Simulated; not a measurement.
## Geometry relaxation, with input and output: MoS2 (part 2 of 2)

MoS2 (9 atoms in the cell); DFT PBE, scalar-relativistic, plane waves, PAW, no spin polarisation; cutoff 420 eV, 12×12×2 k-mesh, Gaussian smearing of 0.02 eV. The structure derives from a Materials Project entry. It belongs to a series of runs on one base structure; here: equal strain along all axes, cell held, atoms relaxed: +1.0 %.

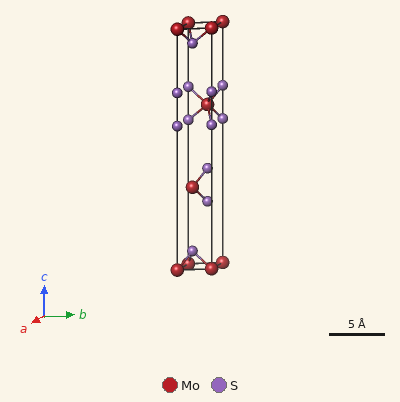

Figure 1. The geometry at step 3 of the log (ball-and-stick view of the cell of the calculation, seen slightly off an axis).

### Output, continued
```
--- Forces (eV/Å), atoms counted from 1 ---
  atom   1  Mo     0.00000000     0.00000000    -0.00001991
  atom   2  Mo     0.00000000     0.00000000    -0.00001991
  atom   3  Mo     0.00000000     0.00000000    -0.00001991
  atom   4  S      0.00000000     0.00000000    -0.00254838
  atom   5  S     -0.00000000     0.00000000     0.00256806
  atom   6  S      0.00000000     0.00000000    -0.00254838
  atom   7  S     -0.00000000     0.00000000     0.00256806
  atom   8  S      0.00000000    -0.00000000    -0.00254838
  atom   9  S     -0.00000000     0.00000000     0.00256806
  max |Σ_I F_I| component: 6.99e-7 eV/Å
--- Stress (GPa, compression-positive) ---
       -2.109002      -0.000000      -0.000000
       -0.000000      -2.109002       0.000000
        0.000000       0.000000      -0.003842
  P = ⅓ Tr σ = -1.4073 GPa (-14.073 kbar)
--- Band table (eV; the first three rows and the last of 38) ---
  k-point 0: bands = ["-53.9706", "-53.9706", "-53.9706", "-28.0849", "-28.0849", "-28.0849", "-27.9165", "-27.9165", "-27.9165", "-27.9165", "-27.9165", "-27.9165", "-7.0702", "-7.0591", "-7.0591", "-5.7504", "-5.7504", "-5.7295", "1.3531", "1.4560", "1.4560", "4.2659", "4.2659", "4.2659", "4.2659", "4.2663", "4.2663", "5.1465", "5.1465", "5.3584", "5.3584", "5.3592", "5.3592", "5.3592", "5.3592", "5.5393", "6.8765", "7.1479", "7.1479", "9.6092", "9.6092", "9.6127", "9.6127", "9.6127", "9.6127", "9.8829", "9.8829", "9.8829"]
  k-point 1: bands = ["-53.9706", "-53.9706", "-53.9706", "-28.0849", "-28.0849", "-28.0849", "-27.9165", "-27.9165", "-27.9165", "-27.9165", "-27.9165", "-27.9165", "-7.0665", "-7.0665", "-7.0553", "-5.7574", "-5.7365", "-5.7365", "1.3864", "1.3864", "1.4924", "4.2658", "4.2658", "4.2662", "4.2662", "4.2662", "4.2662", "5.0349", "5.3587", "5.3587", "5.3587", "5.3587", "5.3595", "5.3595", "5.3943", "5.3943", "6.9822", "6.9822", "7.2164", "9.6103", "9.6103", "9.6103", "9.6103", "9.6138", "9.6138", "9.8812", "9.8812", "9.8862"]
  k-point 2: bands = ["-53.9684", "-53.9684", "-53.9684", "-28.0805", "-28.0805", "-28.0805", "-27.9394", "-27.9394", "-27.9394", "-27.9217", "-27.9217", "-27.9217", "-6.9724", "-6.9614", "-6.9614", "-5.7112", "-5.7112", "-5.6911", "1.4649", "1.5671", "1.5671", "4.0475", "4.0480", "4.0480", "4.3683", "4.3687", "4.3690", "4.6605", "4.6605", "4.8106", "5.2025", "5.2029", "5.2038", "5.7036", "5.7051", "5.9278", "6.8396", "7.0656", "7.0661", "9.4773", "9.4789", "9.4994", "9.5907", "9.6628", "9.6670", "9.7679", "9.7722", "9.7750"]
  k-point 37: bands = ["-53.9341", "-53.9341", "-53.9341", "-28.1682", "-28.1682", "-28.1682", "-28.1283", "-28.1283", "-28.1283", "-28.0099", "-28.0099", "-28.0099", "-5.0544", "-5.0544", "-5.0544", "-4.9162", "-4.9162", "-4.9162", "1.6375", "1.6375", "1.6375", "2.4402", "2.4402", "2.4402", "2.9417", "2.9417", "2.9417", "3.3964", "3.3964", "3.3964", "4.1357", "4.1357", "4.1357", "4.8706", "4.8706", "4.8706", "6.8924", "6.8924", "6.8924", "8.4585", "8.4585", "8.4585", "10.0398", "10.0398", "10.0398", "10.3888", "10.3888", "10.3888"]
--- Relaxed structure (4 steps of the walk, 4 accepted, 0 SCFs on fresh bases) ---
  F+E_penalty+E_count = -20288.43456289 eV   max|allowed force component| = 2.568e-3 eV/Å
  atoms:
    - { symbol: Mo, position: [-1.4293479654515148e-34, 2.9358129385194966e-34, 0.0002221483514492467] }
    - { symbol: Mo, position: [0.6666666666666666, 0.33333333333333337, 0.3335554816847826] }
    - { symbol: Mo, position: [0.3333333333333333, 0.6666666666666666, 0.6668888150181158] }
    - { symbol: S, position: [0.3333333333333333, 0.6666666666666666, 0.26468859329859534] }
    - { symbol: S, position: [0.6666666666666666, 0.33333333333333337, 0.06908825834995541] }
    - { symbol: S, position: [1.8840749416969386e-34, -3.208911816517977e-34, 0.5980219266319287] }
    - { symbol: S, position: [0.3333333333333333, 0.6666666666666666, 0.4024215916832886] }
    - { symbol: S, position: [0.6666666666666666, 0.33333333333333337, 0.9313552599652619] }
    - { symbol: S, position: [1.5165735715354356e-34, -7.510219144930622e-35, 0.7357549250166221] }
```

### Trajectory as extended XYZ (Å, eV, eV/Å), 4 frames, from step=1 to step=4
```
9
Lattice="3.2170 0.0000 0.0000 -1.6085 2.7860 0.0000 0.0000 0.0000 22.5382" Properties=species:S:1:pos:R:3:forces:R:3 step=1 energy=-20288.39837
Mo    0.0000    0.0000    0.0050    0.0000   0.0000   0.0000
Mo    1.6085    0.9287    7.5177    0.0000   0.0000   0.0000
Mo    0.0000    1.8574   15.0304    0.0000   0.0000   0.0000
S     0.0000    1.8574    5.9396    0.0000   0.0000   0.4606
S     1.6085    0.9287    1.5832    0.0000   0.0000  -0.4606
S     0.0000    0.0000   13.4523    0.0000   0.0000   0.4606
S     0.0000    1.8574    9.0959    0.0000   0.0000  -0.4606
S     1.6085    0.9287   20.9650    0.0000   0.0000   0.4606
S     0.0000    0.0000   16.6086    0.0000   0.0000  -0.4606
9
Lattice="3.2170 0.0000 0.0000 -1.6085 2.7860 0.0000 0.0000 0.0000 22.5382" Properties=species:S:1:pos:R:3:forces:R:3 step=2 energy=-20288.42311
Mo    0.0000    0.0000    0.0050    0.0000   0.0000  -0.0001
Mo    1.6085    0.9287    7.5177    0.0000   0.0000  -0.0001
Mo    0.0000    1.8574   15.0304    0.0000   0.0000  -0.0001
S     0.0000    1.8574    5.9798    0.0000   0.0000  -0.2685
S     1.6085    0.9287    1.5430    0.0000   0.0000   0.2686
S     0.0000    0.0000   13.4925    0.0000   0.0000  -0.2685
S     0.0000    1.8574    9.0557    0.0000   0.0000   0.2686
S     1.6085    0.9287   21.0052    0.0000   0.0000  -0.2685
S     0.0000    0.0000   16.5684    0.0000   0.0000   0.2686
9
Lattice="3.2170 0.0000 0.0000 -1.6085 2.7860 0.0000 0.0000 0.0000 22.5382" Properties=species:S:1:pos:R:3:forces:R:3 step=3 energy=-20288.43456
Mo    0.0000    0.0000    0.0050    0.0000   0.0000   0.0000
Mo    1.6085    0.9287    7.5177    0.0000   0.0000   0.0000
Mo    0.0000    1.8574   15.0304    0.0000   0.0000   0.0000
S     0.0000    1.8574    5.9656    0.0000   0.0000  -0.0025
S     1.6085    0.9287    1.5571    0.0000   0.0000   0.0025
S     0.0000    0.0000   13.4783    0.0000   0.0000  -0.0025
S     0.0000    1.8574    9.0698    0.0000   0.0000   0.0025
S     1.6085    0.9287   20.9910    0.0000   0.0000  -0.0025
S     0.0000    0.0000   16.5826    0.0000   0.0000   0.0025
9
Lattice="3.2170 0.0000 0.0000 -1.6085 2.7860 0.0000 0.0000 0.0000 22.5382" Properties=species:S:1:pos:R:3:forces:R:3 step=4 energy=-20288.43456
Mo    0.0000    0.0000    0.0050    0.0000   0.0000   0.0000
Mo    1.6085    0.9287    7.5177    0.0000   0.0000   0.0000
Mo    0.0000    1.8574   15.0304    0.0000   0.0000   0.0000
S     0.0000    1.8574    5.9656    0.0000   0.0000  -0.0025
S     1.6085    0.9287    1.5571    0.0000   0.0000   0.0026
S     0.0000    0.0000   13.4783    0.0000   0.0000  -0.0025
S     0.0000    1.8574    9.0698    0.0000   0.0000   0.0026
S     1.6085    0.9287   20.9910    0.0000   0.0000  -0.0025
S     0.0000    0.0000   16.5826    0.0000   0.0000   0.0026
```

The run was set up as follows.

### The input
```yaml
crystal:
  lattice:
    - [3.2170284193, 0.0, 0.0]
    - [-1.6085142096, 2.7860283358, 0.0]
    - [0.0, 0.0, 22.53815488]
  atoms:
    - { symbol: Mo, position: [0.0, 0.0, 0.0002222305] }
    - { symbol: Mo, position: [0.6666666667, 0.3333333333, 0.3335555638] }
    - { symbol: Mo, position: [0.3333333333, 0.6666666667, 0.6668888972] }
    - { symbol: S, position: [0.3333333333, 0.6666666667, 0.2635336134] }
    - { symbol: S, position: [0.6666666667, 0.3333333333, 0.0702431561] }
    - { symbol: S, position: [0.0, 0.0, 0.5968669467] }
    - { symbol: S, position: [0.3333333333, 0.6666666667, 0.4035764895] }
    - { symbol: S, position: [0.6666666667, 0.3333333333, 0.93020028] }
    - { symbol: S, position: [0.0, 0.0, 0.7369098228] }
basis:
  ecutwfc: 420
kpoints:
  mp_grid: { grid: [12, 12, 2] }
hamiltonian:
  xc: pbe
scf:
  occupations: { method: gaussian, width: 0.02 }
output:
  forces: true
  stress: true
  eigenvalues: true
relax:
  adjacent_minimum: "off"
  f_tol: 0.008
  max_steps: 40
```

Launch command:
```bash
dft run input.yaml --threads 1 --pin off --max-ram 2560MiB --backend cpu --events-out ev --progress --plain --runs-dir out
```

### Summary

- outcome: converged
- space group (tolerance 0.01 Å): R3m (160)
- electrons treated: 78
- free energy: −20288.4346 eV
- Fermi energy: 7.837 eV
- gap on the k-point mesh: 1.24 eV
- pressure: −1.41 GPa
- final volume: 202.00 Å³
- largest force (length of the vector) at the end: 0.003 eV/Å
- final cell: a = 3.217 Å, b = 3.217 Å, c = 22.538 Å, α = 90.00°, β = 90.00°, γ = 120.00°
- hardware: 1 thread of Intel Xeon @ 2.50GHz (Skylake/Cascade Lake), 32 GiB of memory available, shared host
- wall time: 93 s
- peak memory: 0.61 GiB

The program warns: the SCF threshold is looser than advised for the printed stress.
